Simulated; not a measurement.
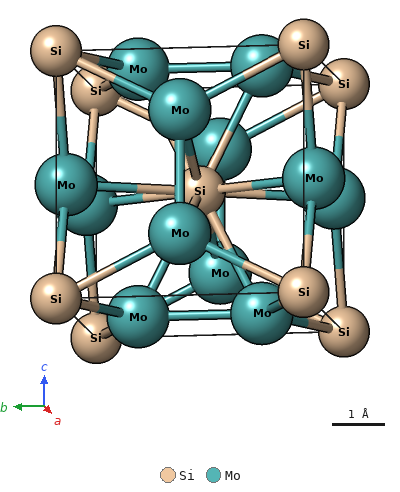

**Figure 1.** The structure as given in the input (ball-and-stick view of the cell of the calculation, seen at an oblique angle). Near neighbours in the crystal (not all of them lie inside the picture): Si has 12 Mo at 2.74 Å; Mo has 2 Mo at 2.45 Å and 4 Si at 2.74 Å.

**Geometry relaxation of Mo₃Si**

- system: Mo₃Si (8 atoms in the cell)
- method: DFT, PBE, plane-wave PAW, default files, scalar-relativistic, frozen cores, no spin polarisation

The structure derives from an entry of the Crystallography Open Database. It belongs to a series of runs on one base structure; here: ions relaxed at fixed cell.

### Input
```yaml
crystal:
  lattice:
    - [4.893, 0.0, 0.0]
    - [0.0, 4.893, 0.0]
    - [0.0, 0.0, 4.893]
  atoms:
    - { symbol: Si, position: [0.0, 0.0, 0.0] }
    - { symbol: Si, position: [0.5, 0.5, 0.5] }
    - { symbol: Mo, position: [0.25, 0.0, 0.5] }
    - { symbol: Mo, position: [0.5, 0.75, 0.0] }
    - { symbol: Mo, position: [0.75, 0.0, 0.5] }
    - { symbol: Mo, position: [0.5, 0.25, 0.0] }
    - { symbol: Mo, position: [0.0, 0.5, 0.75] }
    - { symbol: Mo, position: [0.0, 0.5, 0.25] }
kpoints:
  mp_grid: { grid: [10, 10, 10] }
scf:
  occupations: { method: fermi_dirac, width: 0.05 }
hamiltonian:
  xc: pbe
  pseudopotentials: { kind: paw, frozen_core: stored }
output:
  forces: true
  stress: true
  populations: true
  efg: { quadrupole_moments_barn: { Mo: -0.022 } }
  write_density: true
  write_potential: true
  elf: true
  volumetric_format: npy
relax:
  f_tol: 0.02
  max_steps: 60
```

Run as:
```bash
dft run input.yaml --threads 1 --pin off --max-ram 3072MiB --backend cpu --events-out ev --progress --plain --runs-dir out
```

### Output
```
Warning: output.stress: scf.convergence.dr2_threshold = 1e-7 eV (the SCF's general default) is looser than the 8e-10 eV advised for a printed stress (1e-10 eV for each atom of the cell: 8). What an SCF threshold leaves in a stress goes as its square root, and in the free energy as the threshold itself, and one threshold admits the most on a small cell: of the crystals measured, under no hybrid functional and no lock of the moments, on runs that ended without the residual-converged pass, on stresses that held no estimate of that error, the worst erred by over 100 MPa in a component at 1e-7 eV an atom and by under 5 at 1e-10. Every solve of this run answers to scf.convergence.dr2_threshold, and the tensor of one is reported: a single SCF on the reported geometry and on this run's grids (its basis.xc_grid and basis.ecutrho_ratio typed), with scf.convergence.dr2_threshold at 8e-10 eV or tighter, prints it and tightens no other solve. Else set scf.convergence.dr2_threshold to 8e-10 eV or tighter. The threshold is an SCF's pass mark: one that does not reach it within its budget of iterations ends unconverged, or closes short of it on a stop that the run arms, and scf.convergence.dr2_threshold's page says what that costs each kind of run
Mo: output.efg is read without spin–orbit coupling, which moves field gradients at and beside such atoms by some per cent and up to a factor of two; PAW files take it under magnetization.noncollinear and magnetization.spin_orbit
Engine: dft, x86_64-unknown-linux-gnu
Pseudopotentials: kind: paw
Pseudopotential: Si, paw, valence charge 4, recommended cutoff 420 eV (normal), Si.paw
Pseudopotential: Mo, paw, valence charge 14, recommended cutoff 420 eV (normal), Mo.paw
Functional definition: PBE
  parameter kappa = 0.804
  parameter beta = 0.06672455060314922
  exchange = pbe_x(kappa = kappa, mu = beta*pi^2/3)
  correlation = pbe_c(beta = beta)
Crystal: 8 atoms, lattice volume = 117.146 Å³
Basis set: ecut = 420 eV, 2301 PW (Γ), exchange–correlation on 72×72×72 points (8 copies of the dense FFT grid, shifted against one another)
Bands: 56, of which v1, the nominal top of the filled ones, is band 46 counted from 1 (45 counted from 0)
Symmetry: 48 space group operations
Space group: Pm-3n (ITA 223), of the structure as read, at distance tolerance 4.9e-5 Å
k-points: 56 of 1000
Non-local potential: Si, projectors of the file, l = 0: 2, l = 1: 2, l = 2: 2
Non-local potential: Mo, projectors of the file, l = 0: 3, l = 1: 2, l = 2: 2, l = 3: 1
PAW form: soft (Blöchl's): semilocal exchange-correlation on the pseudo side does not see the compensation charge
PAW one-centre angular grid: Si, 110 points (default); XC on 64 Gauss nodes
PAW one-centre angular grid: Mo, 590 points (default); XC on 64 Gauss nodes
Initial density: superposition of atomic densities (neutral atoms: chi_scale 0, normalization atom), corrected by the library's trained network
Initial wavefunctions: pseudopotential atomic-orbital guess
Functional: x = pbe(κ = 0.804, μ = 0.2195149727645171), c = pbe(β = 0.06672455060314922)
SCF iter   1: F=—  HF=-31010.315528 eV  |F-HF|=—  |Δ(HF+E_count)|=         —  Δρ=4.48e-3  dr2=1.26e-2  ethr=1.77e-3  ⟨swp⟩=5.8  Hψ=10907  notcnv=0  defer=1
preconditioner: auto → Kerker (q_TF=auto, 2.621 Å⁻¹)  [metal: Δε(μ)=0.011 eV  Ē_g=5.267 eV  σ=0.050 eV  W_gap=0.05  n_scr=32 (ndim 8)  ℏωp=22.8 eV  f_vac=0.000  D(μ)=3.82/eV (n_scr^D=26)]
SCF iter   2: F=—  HF=-31010.315922 eV  |F-HF|=—  |Δ(HF+E_count)|=   3.93e-4  Δρ=2.53e-3  dr2=4.09e-3  ethr=1.36e-5  ⟨swp⟩=2.1  Hψ=4615  notcnv=0  defer=3
SCF iter   3: F=—  HF=-31010.315627 eV  |F-HF|=—  |Δ(HF+E_count)|=   2.95e-4  Δρ=3.09e-4  dr2=4.91e-5  ethr=4.45e-6  ⟨swp⟩=2.6  Hψ=5204  notcnv=0  defer=3
SCF iter   4: F=—  HF=-31010.315621 eV  |F-HF|=—  |Δ(HF+E_count)|=   5.96e-6  Δρ=5.97e-5  dr2=2.91e-6  ethr=5.34e-8  ⟨swp⟩=2.1  Hψ=5593  notcnv=0  defer=3
iter 5 did not close the SCF: its close was put off for the readings that it lacked (scf_convergence_deferred on its scf_iter line)
SCF iter   5: F=-31010.315620 eV  HF=-31010.315620 eV  |F-HF|=6.90e-9  |Δ(HF+E_count)|=   2.98e-7  Δρ=1.12e-5  dr2=6.80e-8  ethr=3.16e-9  ⟨swp⟩=2.2  Hψ=4691  notcnv=0  defer=3
SCF iter   6: F=-31010.315620 eV  HF=-31010.315620 eV  |F-HF|=3.20e-10  |Δ(HF+E_count)|=   1.36e-8  Δρ=1.54e-6  dr2=1.29e-9  ethr=7.39e-11  ⟨swp⟩=5.3  Hψ=17438  notcnv=0
SCF 1 converged in 6 iterations: F = -31010.315620 eV  dr2 = 1.29e-9
  greatest PAW one-centre occupation: 0.998 electrons in one spin orbital (limit 2), on the Mo atom at site 5 (counted from 0), in its partial waves of l = 0
relax step   1: F+E_penalty+E_count = -31010.31562032 eV  Δ(F+E_penalty+E_count) = +0.000e0 eV  max|allowed force component| = 1.561e-17 eV/Å  Δτ_max = 0.0000 Å  (6 SCF iters, accepted)
NSCF: frozen V_eff on 56 k-points
the band table was solved once a step of the walk had ended and its energy, with any forces and stress, was formed, with the checks that follow a solve (12047 applications of the Hamiltonian). They found nothing against the state; the energy, forces and stress were not computed again (output.eigenvalues in the input reference)
SCF converged after 6 iterations
Free energy (F): -31010.315620 eV
Harris-Foulkes:  -31010.315620 eV  (|F-HF|=3.20e-10)
Internal energy: -31010.283762 eV  (E = F + TS)
E sigma→0 (E₀):  -31010.299691 eV
Entropy (-TS):   -0.031858 eV (-3.982 meV/atom)
Fermi energy:    19.693601 eV
--- Per-component energies (eV) ---
  E_band       = -348.642148
  E_kinetic    = 2745.321074
  E_local      = -5527.296383  (includes V_loc(G=0)·N_el)
  E_nonlocal   = 908.453639
  E_hartree    = 1936.479052
  E_xc         = -1218.097547
  E_vxc        = -1476.952513  (∫ρ·V_xc dr)
  E_paw        = -20234.982152  (= ΣΔE_a)
  E_vpaw       = -871.126403  (= ΣTr[D̂ρ^β])
  E_aug_tail   = 0.000337  (compensation charges beyond the density's cutoff)
  E_ewald      = -9620.161782
  E_smearing   = -0.031858  (= −TS)
  E_closure    = -0.000000  (closes the sum)
  Σ components = -31010.315620   (vs F -31010.315620, Δ=0.00e0)
--- Forces (eV/Å), atoms counted from 1 ---
  atom   1  Si    -0.00000000     0.00000000     0.00000000
  atom   2  Si    -0.00000000     0.00000000     0.00000000
  atom   3  Mo     0.00000000     0.00000000     0.00000000
  atom   4  Mo    -0.00000000    -0.00000000     0.00000000
  atom   5  Mo     0.00000000    -0.00000000     0.00000000
  atom   6  Mo     0.00000000     0.00000000     0.00000000
  atom   7  Mo     0.00000000     0.00000000    -0.00000000
  atom   8  Mo     0.00000000     0.00000000     0.00000000
  max |Σ_I F_I| component: 1.32e-17 eV/Å
--- Stress (GPa, compression-positive) ---
        2.025317       0.000000       0.000000
        0.000000       2.025317       0.000000
        0.000000       0.000000       2.025317
  P = ⅓ Tr σ = 2.0253 GPa (20.253 kbar)
--- PAW observables at the nuclei: V_zz in 10²¹ V/m², potentials from the cell's mean, atoms counted from 1 ---
  atom   1  Si V_zz =    -0.000000   η = 0.0000   by run symmetry: forbidden
            electrostatic potential = -1371.980030 V   contact ρ = none
  atom   2  Si V_zz =    +0.000000   η = 0.0000   by run symmetry: forbidden
            electrostatic potential = -1371.980030 V   contact ρ = none
  atom   3  Mo V_zz =    +3.615495   η = 0.0000   by run symmetry: allowed   C_q = -1.9233 MHz
            electrostatic potential = -6361.498063 V   contact ρ = none
  atom   4  Mo V_zz =    +3.615495   η = 0.0000   by run symmetry: allowed   C_q = -1.9233 MHz
            electrostatic potential = -6361.498063 V   contact ρ = none
  atom   5  Mo V_zz =    +3.615495   η = 0.0000   by run symmetry: allowed   C_q = -1.9233 MHz
            electrostatic potential = -6361.498063 V   contact ρ = none
  atom   6  Mo V_zz =    +3.615495   η = 0.0000   by run symmetry: allowed   C_q = -1.9233 MHz
            electrostatic potential = -6361.498063 V   contact ρ = none
  atom   7  Mo V_zz =    +3.615495   η = 0.0000   by run symmetry: allowed   C_q = -1.9233 MHz
            electrostatic potential = -6361.498063 V   contact ρ = none
  atom   8  Mo V_zz =    +3.615495   η = 0.0000   by run symmetry: allowed   C_q = -1.9233 MHz
            electrostatic potential = -6361.498063 V   contact ρ = none
--- Band table (eV; the first three rows and the last of 56) ---
  k-point 0: bands = ["-41.5878", "-41.4736", "-41.4736", "-41.1463", "-41.1463", "-41.1463", "-16.8047", "-16.8047", "-16.6028", "-15.8276", "-15.8276", "-15.8276", "-15.3349", "-15.3349", "-15.3349", "-15.3071", "-15.3071", "-15.3071", "-15.1803", "-15.1803", "-15.1803", "-14.4224", "-14.4224", "-14.4224", "9.1709", "10.7769", "14.3395", "14.3395", "14.3395", "14.7784", "14.7784", "14.7784", "15.0633", "15.0633", "15.5227", "16.6859", "16.6859", "16.6859", "16.7189", "17.5282", "17.5282", "17.5282", "18.1270", "18.1270", "20.9296", "20.9296", "20.9296", "21.7330", "22.0406", "22.0406", "22.3205", "22.3205", "22.3205", "22.3973", "22.3973", "22.3973"]
  k-point 1: bands = ["-41.5832", "-41.4757", "-41.4677", "-41.1553", "-41.1463", "-41.1463", "-16.8028", "-16.7753", "-16.5863", "-15.8259", "-15.8259", "-15.8128", "-15.3610", "-15.3610", "-15.3312", "-15.3189", "-15.2782", "-15.2782", "-15.1850", "-15.1850", "-15.1842", "-14.4852", "-14.4226", "-14.4226", "9.2366", "10.7534", "14.3717", "14.3717", "14.4695", "14.5313", "14.8203", "14.8203", "15.0229", "15.2923", "15.6089", "16.4960", "16.6027", "16.6027", "16.7474", "17.5230", "17.6158", "17.6158", "18.1722", "18.1884", "20.7864", "20.8641", "20.8641", "21.8377", "21.8705", "21.9259", "22.2271", "22.2271", "22.2405", "22.3362", "22.3362", "22.4769"]
  k-point 2: bands = ["-41.5709", "-41.4819", "-41.4496", "-41.1814", "-41.1463", "-41.1463", "-16.7972", "-16.7334", "-16.4928", "-15.8217", "-15.8217", "-15.7708", "-15.3898", "-15.3898", "-15.3534", "-15.3203", "-15.2421", "-15.2421", "-15.1967", "-15.1967", "-15.1953", "-14.6652", "-14.4230", "-14.4230", "9.4234", "10.6927", "14.1508", "14.4619", "14.4619", "14.7363", "14.9250", "14.9250", "14.9533", "15.6305", "15.8875", "16.1429", "16.4747", "16.4747", "16.8291", "17.5029", "17.7331", "17.7331", "18.2353", "18.3193", "20.3033", "20.7121", "20.7121", "21.5555", "21.7066", "21.8129", "21.9610", "21.9610", "22.2526", "22.2526", "22.4124", "22.4884"]
  k-point 55: bands = ["-41.3323", "-41.3323", "-41.3323", "-41.3323", "-41.3323", "-41.3323", "-15.7343", "-15.7343", "-15.7166", "-15.7166", "-15.7166", "-15.7166", "-15.7166", "-15.7166", "-15.3354", "-15.3354", "-15.3354", "-15.3354", "-15.3354", "-15.3354", "-15.2598", "-15.2598", "-15.2598", "-15.2598", "11.0869", "11.0869", "14.9124", "14.9124", "14.9124", "14.9124", "14.9124", "14.9124", "16.5563", "16.5563", "16.5563", "16.5563", "16.5563", "16.5563", "17.9448", "17.9448", "17.9448", "17.9448", "18.4866", "18.4866", "18.4866", "18.4866", "18.4866", "18.4866", "20.9463", "20.9463", "20.9463", "20.9463", "20.9463", "20.9463", "21.9192", "21.9192"]
--- Relaxed structure (1 steps of the walk, 1 accepted, 0 SCFs on fresh bases) ---
  F+E_penalty+E_count = -31010.31562032 eV   max|allowed force component| = 1.561e-17 eV/Å
  atoms:
    - { symbol: Si, position: [0.0, 0.0, 0.0] }
    - { symbol: Si, position: [0.5, 0.5, 0.5] }
    - { symbol: Mo, position: [0.25, 0.0, 0.5] }
    - { symbol: Mo, position: [0.5, 0.75, 0.0] }
    - { symbol: Mo, position: [0.75, 0.0, 0.5] }
    - { symbol: Mo, position: [0.5, 0.25, 0.0] }
    - { symbol: Mo, position: [0.0, 0.5, 0.75] }
    - { symbol: Mo, position: [0.0, 0.5, 0.25] }
--- Löwdin populations: 8 sites ---
  site symbol       q [e]
     0     Si      4.0932
     1     Si      4.0932
     2     Mo     13.8767
     3     Mo     13.8767
     4     Mo     13.8767
     5     Mo     13.8767
     6     Mo     13.8767
     7     Mo     13.8767
  spilling = 0.006013 (of n_electrons = 92.000000)
```

### File populations.tsv
```
# site	symbol	l	j	q
# orbitals = lowdin
# n_electrons = 92.000000
# spilling = 0.006013
0	Si	0_3S	-	1.161240
0	Si	1_3P	-	2.931932
1	Si	0_3S	-	1.161240
1	Si	1_3P	-	2.931932
2	Mo	0_4S	-	1.937953
2	Mo	0_5S	-	0.568606
2	Mo	1_4P	-	5.980527
2	Mo	2_4D	-	5.389658
3	Mo	0_4S	-	1.937953
3	Mo	0_5S	-	0.568606
3	Mo	1_4P	-	5.980527
3	Mo	2_4D	-	5.389658
4	Mo	0_4S	-	1.937953
4	Mo	0_5S	-	0.568606
4	Mo	1_4P	-	5.980527
4	Mo	2_4D	-	5.389658
5	Mo	0_4S	-	1.937953
5	Mo	0_5S	-	0.568606
5	Mo	1_4P	-	5.980527
5	Mo	2_4D	-	5.389658
6	Mo	0_4S	-	1.937953
6	Mo	0_5S	-	0.568606
6	Mo	1_4P	-	5.980527
6	Mo	2_4D	-	5.389658
7	Mo	0_4S	-	1.937953
7	Mo	0_5S	-	0.568606
7	Mo	1_4P	-	5.980527
7	Mo	2_4D	-	5.389658
```

### File rho_z.tsv
```
# z_ang	rho[e/angstrom^3]
# format = dft-planar-average/11
# lattice	4.893000000	0.000000000	0.000000000
# lattice	0.000000000	4.893000000	0.000000000
# lattice	0.000000000	0.000000000	4.893000000
# sites	8
# site	14	0.000000000	0.000000000	0.000000000
# site	14	2.446500000	2.446500000	2.446500000
# site	42	1.223250000	0.000000000	2.446500000
# site	42	2.446500000	3.669750000	0.000000000
# site	42	3.669750000	0.000000000	2.446500000
# site	42	2.446500000	1.223250000	0.000000000
# site	42	0.000000000	2.446500000	3.669750000
# site	42	0.000000000	2.446500000	1.223250000
0.000000	1.097514e0
0.135917	1.068810e0
0.271833	9.831520e-1
0.407750	8.560073e-1
0.543667	7.279571e-1
0.679583	6.428613e-1
0.815500	6.174390e-1
0.951417	6.333159e-1
1.087333	6.567614e-1
1.223250	6.661435e-1
1.359167	6.567614e-1
1.495083	6.333159e-1
1.631000	6.174390e-1
1.766917	6.428613e-1
1.902833	7.279571e-1
2.038750	8.560073e-1
2.174667	9.831520e-1
2.310583	1.068810e0
2.446500	1.097514e0
2.582417	1.068810e0
2.718333	9.831520e-1
2.854250	8.560073e-1
2.990167	7.279571e-1
3.126083	6.428613e-1
3.262000	6.174390e-1
3.397917	6.333159e-1
3.533833	6.567614e-1
3.669750	6.661435e-1
3.805667	6.567614e-1
3.941583	6.333159e-1
4.077500	6.174390e-1
4.213417	6.428613e-1
4.349333	7.279571e-1
4.485250	8.560073e-1
4.621167	9.831520e-1
4.757083	1.068810e0
```

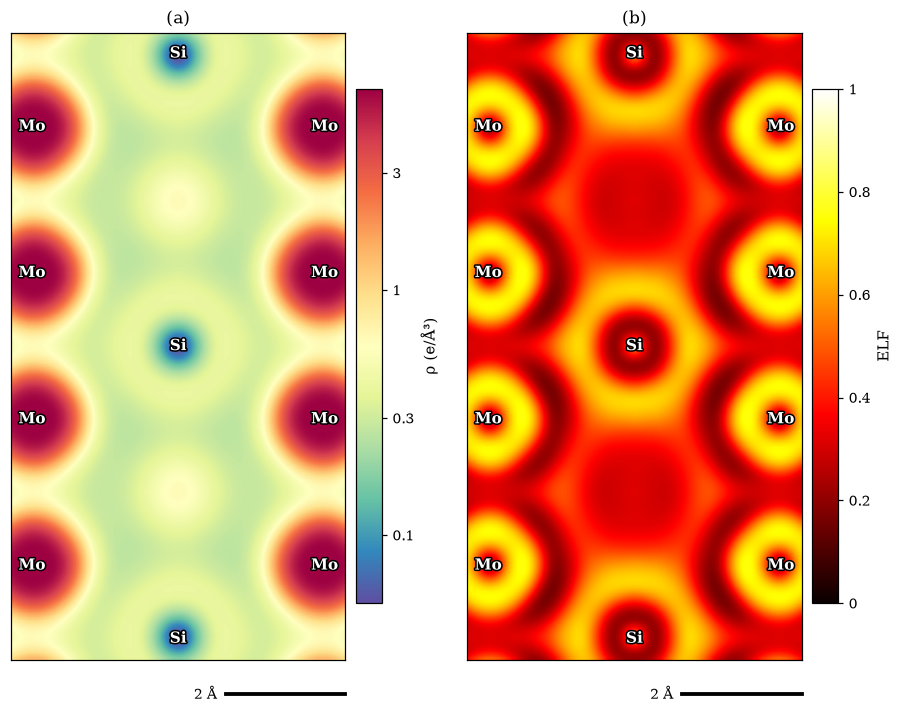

**Figure 2.** (a) valence charge density (pseudo); (b) ELF on the (001) plane of the conventional cell. The section cuts through Si and Mo sites. Mo–Mo (2.45 Å): ρ at the midpoint is about 0.63 e/Å³; the ELF is about 0.30 at the midpoint (no localised pair between them). Si–Mo (2.74 Å): ρ is about 0.31 e/Å³ halfway; the ELF is about 0.30 at the midpoint. Away from the nuclei the density in this plane falls to 0.26 e/Å³ at its lowest. The strong features right at Mo lie inside the PAW spheres (semicore, d or f shells) and say nothing about bonding. The fields are those of the smooth PAW valence density.

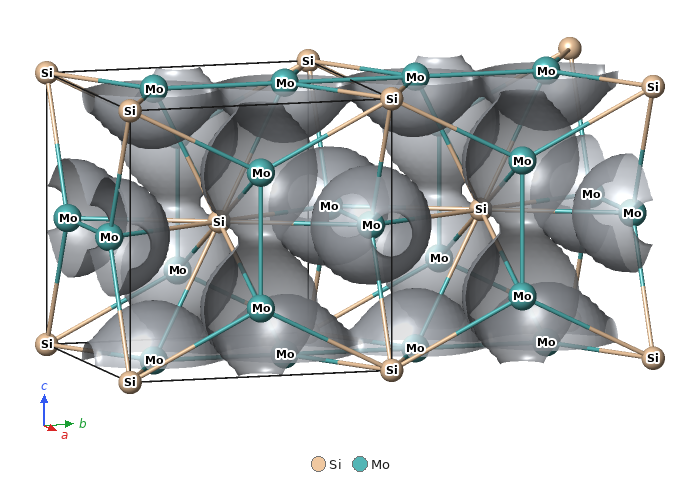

**Figure 3.** Isosurface of the valence pseudo-density at 0.5 e/Å³ (grey), seen slightly off an axis. Sticks mark near contacts. The outline is the cell set on symmetry axes. At this value the density is joined into chains; it holds about 70 % of the electrons treated as valence (semicore included). It is pinched off along the Si–Mo (2.74 Å) contacts. On the grid the lowest density along these lines, outside the cores, is 0.63 e/Å³ (Mo–Mo, 2.45 Å) and 0.31 e/Å³ (Si–Mo, 2.74 Å).

### Key numbers

```json
{"quantity": "outcome", "value": "converged"}
{"quantity": "space group (tolerance 0.01 Å)", "value": "Pm-3n (223)"}
{"quantity": "electrons treated", "value": "92"}
{"quantity": "free energy", "value": "−31010.3156 eV"}
{"quantity": "Fermi energy", "value": "19.694 eV"}
{"quantity": "pressure", "value": "2.03 GPa"}
{"quantity": "final volume", "value": "117.15 Å³"}
{"quantity": "field gradient V_zz (10²¹ V/m²)", "value": "Si 0.0000, Si 0.0000, Mo 3.62, Mo 3.62, Mo 3.62, Mo 3.62, Mo 3.62, Mo 3.62"}
{"quantity": "largest force (length of the vector), held atoms and coordinates included", "value": "under 0.001 eV/Å"}
{"quantity": "hardware", "value": "1 thread of Intel Xeon @ 2.50GHz (Skylake/Cascade Lake), 189 GiB of memory available, shared host"}
{"quantity": "wall time", "value": "62 s"}
{"quantity": "peak memory", "value": "0.61 GiB"}
```

### Notes

The input already met the tolerances, so nothing moved. The program warns: the field gradients leave out spin–orbit coupling; the SCF threshold is looser than advised for the printed stress.

### Remarks

The program warns: the field gradients leave out spin–orbit coupling; the SCF threshold is looser than advised for the printed stress.
